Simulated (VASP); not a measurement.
Optical-spectrum calculation, with input and output: RbBr (part 2 of 3)

RbBr (Fm-3m, 2 atoms in the cell); Kohn-Sham DFT of a periodic cell, PBE, VASP PAW PBE potentials, recommended, no spin polarisation (VASP 6.6.1); cutoff 520 eV, 8×8×8 k-mesh, Gaussian smearing of 0.03 eV. The structure derives from an entry of the Crystallography Open Database.

Geometry of the input (Å; fractional positions):
```
0.0000  3.4261  3.4261
3.4261  0.0000  3.4261
3.4261  3.4261  -0.0000
Rb 1.0000  0.0000  -0.0000
Br 0.5000  0.5000  0.5000
```

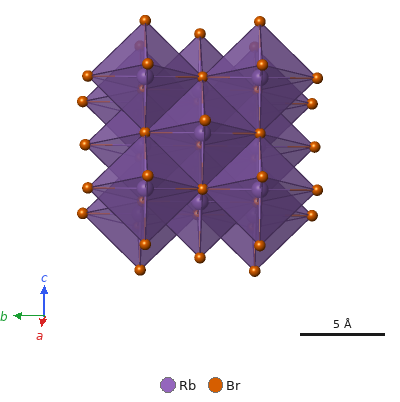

*The input geometry (polyhedral view of the cell 4 times as large as that of the calculation, set on its symmetry axes, seen at an oblique angle; polyhedra are completed across the faces of the cell). An atom can appear more than once, as a periodic image.*

**Parts of OUTCAR, continued**
```
 POSITION                                       TOTAL-FORCE (eV/Angst)
 -----------------------------------------------------------------------------------
      0.00000      0.00000      0.00000         0.000000     -0.000000      0.000000
      3.42606      3.42606      3.42606        -0.000000      0.000000     -0.000000
 -----------------------------------------------------------------------------------
    total drift:                                0.000000      0.000000      0.000000

  FREE ENERGIE OF THE ION-ELECTRON SYSTEM (eV)
  ---------------------------------------------------
  free  energy   TOTEN  =        -6.0969112510 eV

  energy  without entropy=       -6.0969112510  energy(sigma->0) =       -6.09691125

 electrical conductivity sigma (Mega S m-1) (frequency dependency in vasprun.xml)
  --------------------------------------------------------------------------------------
       0.000       0.000       0.000
       0.000       0.000       0.000
      -0.000       0.000       0.000

  frequency dependent IMAGINARY DIELECTRIC FUNCTION (independent particle, no local field effects) density-density
     E(ev)      X         Y         Z        XY        YZ        ZX
  --------------------------------------------------------------------------------------------------------------
     0.00000     0.00000     0.00000     0.00000     0.00000     0.00000     0.00000
     0.67244     0.00345     0.00345     0.00345     0.00000    -0.00000     0.00000
     1.34488     0.00732     0.00732     0.00732     0.00000    -0.00000     0.00000
     2.01732     0.01220     0.01220     0.01220     0.00000    -0.00000     0.00000
     2.68976     0.01922     0.01922     0.01922     0.00000    -0.00000     0.00000
     3.36220     0.03153     0.03153     0.03153     0.00000    -0.00000     0.00000
     4.03464     0.06801     0.06801     0.06801     0.00000    -0.00000     0.00000
     4.70708     0.50663     0.50663     0.50663     0.00000    -0.00000     0.00000
     5.37952     0.86682     0.86682     0.86682     0.00000    -0.00000     0.00000
     6.05196     1.48028     1.48028     1.48028     0.00000    -0.00000     0.00000
     6.72440     3.02017     3.02017     3.02017    -0.00000    -0.00000    -0.00000
     7.39684     3.51684     3.51684     3.51684    -0.00000    -0.00000     0.00000
     8.06928     1.43651     1.43651     1.43651     0.00000    -0.00000     0.00000
     8.74172     3.43080     3.43080     3.43080    -0.00000    -0.00000    -0.00000
     9.41416     3.73914     3.73914     3.73914     0.00000     0.00000    -0.00000
    10.08660     2.20644     2.20644     2.20644     0.00000     0.00000    -0.00000
    10.75904     1.03360     1.03360     1.03360    -0.00000    -0.00000     0.00000
    11.43148     0.89895     0.89895     0.89895     0.00000     0.00000    -0.00000
    12.10392     0.96752     0.96752     0.96752     0.00000     0.00000     0.00000
    12.77637     0.81388     0.81388     0.81388    -0.00000     0.00000    -0.00000
    13.44881     0.62864     0.62864     0.62864    -0.00000    -0.00000    -0.00000
    14.12125     1.70952     1.70952     1.70952    -0.00000     0.00000    -0.00000
    14.79369     1.90528     1.90528     1.90528     0.00000     0.00000     0.00000
    15.46613     1.90137     1.90137     1.90137     0.00000     0.00000    -0.00000
    16.13857     1.17122     1.17122     1.17122    -0.00000    -0.00000    -0.00000
    16.81101     1.07270     1.07270     1.07270    -0.00000     0.00000    -0.00000
    17.48345     2.73757     2.73757     2.73757     0.00000     0.00000     0.00000
    18.15589     2.04342     2.04342     2.04342     0.00000     0.00000    -0.00000
    18.82833     0.95516     0.95516     0.95516    -0.00000    -0.00000    -0.00000
    19.50077     2.23258     2.23258     2.23258     0.00000     0.00000    -0.00000
    20.17321     0.85502     0.85502     0.85502     0.00000     0.00000    -0.00000
    20.84565     0.70437     0.70437     0.70437     0.00000     0.00000    -0.00000
    21.51809     0.40564     0.40564     0.40564    -0.00000    -0.00000     0.00000
    22.19053     0.40333     0.40333     0.40333    -0.00000     0.00000     0.00000
    22.86297     0.44788     0.44788     0.44788     0.00000    -0.00000     0.00000
    23.53541     0.25743     0.25743     0.25743     0.00000    -0.00000    -0.00000
    24.20785     0.18558     0.18558     0.18558     0.00000     0.00000    -0.00000
    24.88029     0.19427     0.19427     0.19427    -0.00000    -0.00000     0.00000
    25.55273     0.23700     0.23700     0.23700    -0.00000     0.00000     0.00000
    26.22517     0.19698     0.19698     0.19698     0.00000     0.00000    -0.00000
    26.89761     0.24803     0.24803     0.24803     0.00000     0.00000    -0.00000
    27.57005     0.27428     0.27428     0.27428    -0.00000    -0.00000     0.00000
    28.24249     0.10961     0.10961     0.10961     0.00000     0.00000     0.00000
    28.91493     0.12944     0.12944     0.12944    -0.00000     0.00000     0.00000
    29.58737     0.14591     0.14591     0.14591    -0.00000     0.00000     0.00000
    30.25981     0.09917     0.09917     0.09917    -0.00000     0.00000     0.00000
    30.93225     0.05750     0.05750     0.05750    -0.00000     0.00000    -0.00000
    31.60469     0.04575     0.04575     0.04575    -0.00000    -0.00000     0.00000
    32.27713     0.04718     0.04718     0.04718    -0.00000     0.00000     0.00000
    32.94957     0.02984     0.02984     0.02984     0.00000     0.00000     0.00000
    33.62201     0.02606     0.02606     0.02606     0.00000     0.00000    -0.00000
    34.29445     0.04034     0.04034     0.04034    -0.00000    -0.00000     0.00000
    34.96689     0.03723     0.03723     0.03723     0.00000     0.00000    -0.00000
    35.63933     0.04483     0.04483     0.04483     0.00000     0.00000    -0.00000
    36.31177     0.03057     0.03057     0.03057     0.00000    -0.00000     0.00000
    36.98421     0.04236     0.04236     0.04236    -0.00000    -0.00000     0.00000
    37.65666     0.01639     0.01639     0.01639    -0.00000     0.00000     0.00000
    38.32910     0.01490     0.01490     0.01490     0.00000     0.00000     0.00000
    39.00154     0.01124     0.01124     0.01124    -0.00000     0.00000    -0.00000
    39.67398     0.00415     0.00415     0.00415    -0.00000    -0.00000     0.00000
    40.34642     0.00238     0.00238     0.00238    -0.00000    -0.00000     0.00000
    41.01886     0.00297     0.00297     0.00297    -0.00000    -0.00000     0.00000
    41.69130     0.00223     0.00223     0.00223    -0.00000    -0.00000    -0.00000
    42.36374     0.00159     0.00159     0.00159    -0.00000    -0.00000     0.00000
    43.03618     0.00136     0.00136     0.00136     0.00000     0.00000    -0.00000
    43.70862     0.00131     0.00131     0.00131    -0.00000     0.00000    -0.00000
    44.38106     0.00137     0.00137     0.00137    -0.00000     0.00000    -0.00000
    45.05350     0.00166     0.00166     0.00166    -0.00000     0.00000     0.00000
    45.72594     0.00140     0.00140     0.00140    -0.00000    -0.00000    -0.00000
    46.39838     0.00151     0.00151     0.00151     0.00000     0.00000    -0.00000
    47.07082     0.00150     0.00150     0.00150    -0.00000     0.00000    -0.00000
    47.74326     0.00183     0.00183     0.00183    -0.00000    -0.00000    -0.00000
    48.41570     0.00167     0.00167     0.00167     0.00000    -0.00000    -0.00000
    49.08814     0.00113     0.00113     0.00113     0.00000     0.00000    -0.00000
    49.76058     0.00126     0.00126     0.00126    -0.00000    -0.00000     0.00000
    50.43302     0.00080     0.00080     0.00080    -0.00000     0.00000     0.00000
    51.10546     0.00093     0.00093     0.00093     0.00000     0.00000    -0.00000
    51.77790     0.00085     0.00085     0.00085    -0.00000    -0.00000    -0.00000
    52.45034     0.00077     0.00077     0.00077    -0.00000    -0.00000    -0.00000
    53.12278     0.00117     0.00117     0.00117     0.00000    -0.00000    -0.00000
    53.79522     0.00104     0.00104     0.00104     0.00000     0.00000     0.00000
    54.46766     0.00054     0.00054     0.00054     0.00000     0.00000     0.00000
    55.14010     0.00044     0.00044     0.00044     0.00000     0.00000    -0.00000
    55.81254     0.00038     0.00038     0.00038     0.00000     0.00000     0.00000
    56.48498     0.00036     0.00036     0.00036     0.00000     0.00000     0.00000
    57.15742     0.00034     0.00034     0.00034     0.00000     0.00000     0.00000
    57.82986     0.00033     0.00033     0.00033    -0.00000     0.00000     0.00000
    58.50230     0.00031     0.00031     0.00031    -0.00000     0.00000     0.00000
    59.17474     0.00030     0.00030     0.00030    -0.00000     0.00000     0.00000
    59.84718     0.00029     0.00029     0.00029    -0.00000     0.00000     0.00000
    60.51962     0.00028     0.00028     0.00028    -0.00000     0.00000     0.00000
    61.19206     0.00027     0.00027     0.00027    -0.00000     0.00000     0.00000
    61.86451     0.00026     0.00026     0.00026    -0.00000     0.00000     0.00000
    62.53695     0.00025     0.00025     0.00025    -0.00000     0.00000     0.00000
    63.20939     0.00024     0.00024     0.00024    -0.00000     0.00000     0.00000
    63.88183     0.00023     0.00023     0.00023    -0.00000     0.00000     0.00000
    64.55427     0.00022     0.00022     0.00022    -0.00000     0.00000     0.00000
    65.22671     0.00022     0.00022     0.00022    -0.00000     0.00000     0.00000
    65.89915     0.00021     0.00021     0.00021    -0.00000     0.00000     0.00000
    66.57159     0.00020     0.00020     0.00020    -0.00000     0.00000     0.00000

  frequency dependent      REAL DIELECTRIC FUNCTION (independent particle, no local field effects) density-density
     E(ev)        X           Y           Z          XY          YZ          ZX
  --------------------------------------------------------------------------------------------------------------
     0.00000     2.81244     2.81244     2.81244     0.00000    -0.00000     0.00000
     0.67244     2.82394     2.82394     2.82394     0.00000    -0.00000     0.00000
     1.34488     2.85978     2.85978     2.85978     0.00000    -0.00000     0.00000
     2.01732     2.92455     2.92455     2.92455     0.00000    -0.00000     0.00000
     2.68976     3.02831     3.02831     3.02831     0.00000    -0.00000     0.00000
     3.36220     3.19380     3.19380     3.19380     0.00000    -0.00000     0.00000
     4.03464     3.49315     3.49315     3.49315     0.00000    -0.00000     0.00000
     4.70708     4.18063     4.18063     4.18063     0.00000    -0.00000     0.00000
     5.37952     4.32691     4.32691     4.32691     0.00000    -0.00000     0.00000
     6.05196     4.66978     4.66978     4.66978     0.00000     0.00000     0.00000
     6.72440     3.85912     3.85912     3.85912    -0.00000    -0.00000    -0.00000
     7.39684     1.46225     1.46225     1.46225    -0.00000    -0.00000     0.00000
     8.06928     2.03090     2.03090     2.03090    -0.00000     0.00000    -0.00000
     8.74172     2.10913     2.10913     2.10913     0.00000     0.00000    -0.00000
     9.41416     0.22553     0.22553     0.22553    -0.00000     0.00000     0.00000
    10.08660    -0.71915    -0.71915    -0.71915     0.00000     0.00000     0.00000
    10.75904     0.05009     0.05009     0.05009    -0.00000    -0.00000     0.00000
    11.43148     0.89196     0.89196     0.89196    -0.00000    -0.00000    -0.00000
    12.10392     1.04794     1.04794     1.04794    -0.00000    -0.00000    -0.00000
    12.77637     0.94208     0.94208     0.94208     0.00000     0.00000    -0.00000
    13.44881     1.45217     1.45217     1.45217    -0.00000     0.00000    -0.00000
    14.12125     2.17533     2.17533     2.17533    -0.00000    -0.00000    -0.00000
    14.79369     0.83450     0.83450     0.83450     0.00000     0.00000    -0.00000
    15.46613     0.75426     0.75426     0.75426     0.00000     0.00000     0.00000
    16.13857     0.50094     0.50094     0.50094     0.00000     0.00000    -0.00000
    16.81101     1.27310     1.27310     1.27310     0.00000     0.00000     0.00000
    17.48345     1.20758     1.20758     1.20758     0.00000    -0.00000     0.00000
    18.15589    -0.12814    -0.12814    -0.12814    -0.00000    -0.00000    -0.00000
    18.82833    -0.02237    -0.02237    -0.02237    -0.00000    -0.00000    -0.00000
    19.50077     0.09464     0.09464     0.09464     0.00000     0.00000    -0.00000
    20.17321    -0.16076    -0.16076    -0.16076     0.00000     0.00000     0.00000
    20.84565    -0.12551    -0.12551    -0.12551     0.00000     0.00000    -0.00000
    21.51809    -0.15179    -0.15179    -0.15179     0.00000     0.00000     0.00000
    22.19053     0.27638     0.27638     0.27638    -0.00000    -0.00000     0.00000
    22.86297     0.20038     0.20038     0.20038     0.00000    -0.00000    -0.00000
    23.53541     0.25248     0.25248     0.25248     0.00000     0.00000     0.00000
    24.20785     0.27020     0.27020     0.27020    -0.00000    -0.00000     0.00000
    24.88029     0.40150     0.40150     0.40150    -0.00000     0.00000    -0.00000
    25.55273     0.47741     0.47741     0.47741     0.00000     0.00000    -0.00000
    26.22517     0.49283     0.49283     0.49283     0.00000     0.00000     0.00000
    26.89761     0.45559     0.45559     0.45559    -0.00000    -0.00000     0.00000
    27.57005     0.49395     0.49395     0.49395    -0.00000    -0.00000     0.00000
    28.24249     0.50681     0.50681     0.50681     0.00000     0.00000    -0.00000
    28.91493     0.54935     0.54935     0.54935    -0.00000    -0.00000     0.00000
    29.58737     0.54581     0.54581     0.54581    -0.00000    -0.00000     0.00000
    30.25981     0.52036     0.52036     0.52036     0.00000     0.00000     0.00000
    30.93225     0.60778     0.60778     0.60778     0.00000    -0.00000    -0.00000
    31.60469     0.62179     0.62179     0.62179     0.00000     0.00000     0.00000
    32.27713     0.64269     0.64269     0.64269     0.00000     0.00000    -0.00000
    32.94957     0.66511     0.66511     0.66511     0.00000     0.00000    -0.00000
    33.62201     0.69146     0.69146     0.69146     0.00000     0.00000    -0.00000
    34.29445     0.69549     0.69549     0.69549     0.00000     0.00000     0.00000
    34.96689     0.72298     0.72298     0.72298    -0.00000     0.00000    -0.00000
    35.63933     0.72568     0.72568     0.72568    -0.00000    -0.00000    -0.00000
    36.31177     0.72897     0.72897     0.72897    -0.00000     0.00000    -0.00000
    36.98421     0.75096     0.75096     0.75096    -0.00000    -0.00000     0.00000
    37.65666     0.74471     0.74471     0.74471    -0.00000    -0.00000    -0.00000
    38.32910     0.75882     0.75882     0.75882    -0.00000    -0.00000    -0.00000
    39.00154     0.76944     0.76944     0.76944     0.00000     0.00000     0.00000
    39.67398     0.78440     0.78440     0.78440     0.00000    -0.00000    -0.00000
    40.34642     0.79649     0.79649     0.79649    -0.00000    -0.00000    -0.00000
    41.01886     0.80599     0.80599     0.80599     0.00000    -0.00000    -0.00000
    41.69130     0.81454     0.81454     0.81454     0.00000    -0.00000    -0.00000
    42.36374     0.82271     0.82271     0.82271     0.00000    -0.00000    -0.00000
    43.03618     0.83050     0.83050     0.83050     0.00000    -0.00000    -0.00000
    43.70862     0.83730     0.83730     0.83730     0.00000    -0.00000    -0.00000
    44.38106     0.84395     0.84395     0.84395     0.00000    -0.00000    -0.00000
    45.05350     0.84973     0.84973     0.84973     0.00000    -0.00000    -0.00000
    45.72594     0.85521     0.85521     0.85521    -0.00000    -0.00000    -0.00000
    46.39838     0.85999     0.85999     0.85999    -0.00000    -0.00000    -0.00000
    47.07082     0.86478     0.86478     0.86478    -0.00000    -0.00000    -0.00000
    47.74326     0.86954     0.86954     0.86954     0.00000    -0.00000    -0.00000
    48.41570     0.87333     0.87333     0.87333     0.00000    -0.00000    -0.00000
    49.08814     0.87753     0.87753     0.87753     0.00000    -0.00000    -0.00000
    49.76058     0.88171     0.88171     0.88171     0.00000    -0.00000    -0.00000
    50.43302     0.88501     0.88501     0.88501     0.00000    -0.00000    -0.00000
    51.10546     0.88857     0.88857     0.88857    -0.00000    -0.00000    -0.00000
    51.77790     0.89200     0.89200     0.89200    -0.00000    -0.00000    -0.00000
    52.45034     0.89521     0.89521     0.89521     0.00000    -0.00000    -0.00000
    53.12278     0.89804     0.89804     0.89804     0.00000    -0.00000    -0.00000
    53.79522     0.90088     0.90088     0.90088     0.00000    -0.00000    -0.00000
    54.46766     0.90321     0.90321     0.90321     0.00000    -0.00000    -0.00000
    55.14010     0.90599     0.90599     0.90599    -0.00000    -0.00000    -0.00000
    55.81254     0.90865     0.90865     0.90865     0.00000    -0.00000    -0.00000
    56.48498     0.91114     0.91114     0.91114     0.00000    -0.00000    -0.00000
    57.15742     0.91350     0.91350     0.91350     0.00000    -0.00000    -0.00000
    57.82986     0.91575     0.91575     0.91575     0.00000    -0.00000    -0.00000
    58.50230     0.91791     0.91791     0.91791     0.00000    -0.00000    -0.00000
    59.17474     0.91998     0.91998     0.91998     0.00000    -0.00000    -0.00000
    59.84718     0.92197     0.92197     0.92197     0.00000    -0.00000    -0.00000
    60.51962     0.92387     0.92387     0.92387     0.00000    -0.00000    -0.00000
    61.19206     0.92571     0.92571     0.92571     0.00000    -0.00000    -0.00000
    61.86451     0.92748     0.92748     0.92748     0.00000    -0.00000    -0.00000
    62.53695     0.92918     0.92918     0.92918     0.00000    -0.00000    -0.00000
    63.20939     0.93082     0.93082     0.93082     0.00000    -0.00000    -0.00000
    63.88183     0.93240     0.93240     0.93240     0.00000    -0.00000    -0.00000
    64.55427     0.93392     0.93392     0.93392     0.00000    -0.00000    -0.00000
    65.22671     0.93539     0.93539     0.93539     0.00000    -0.00000    -0.00000
    65.89915     0.93681     0.93681     0.93681     0.00000    -0.00000    -0.00000
    66.57159     0.93819     0.93819     0.93819     0.00000    -0.00000    -0.00000
```

Cost: the VASP run behind this (2 atoms in its input) took 2.3 min on one MPI rank of AMD EPYC 7R43 (Zen 3). Command: `mpirun -np 1 vasp_std > vasp.out`. The host was shared with other jobs.
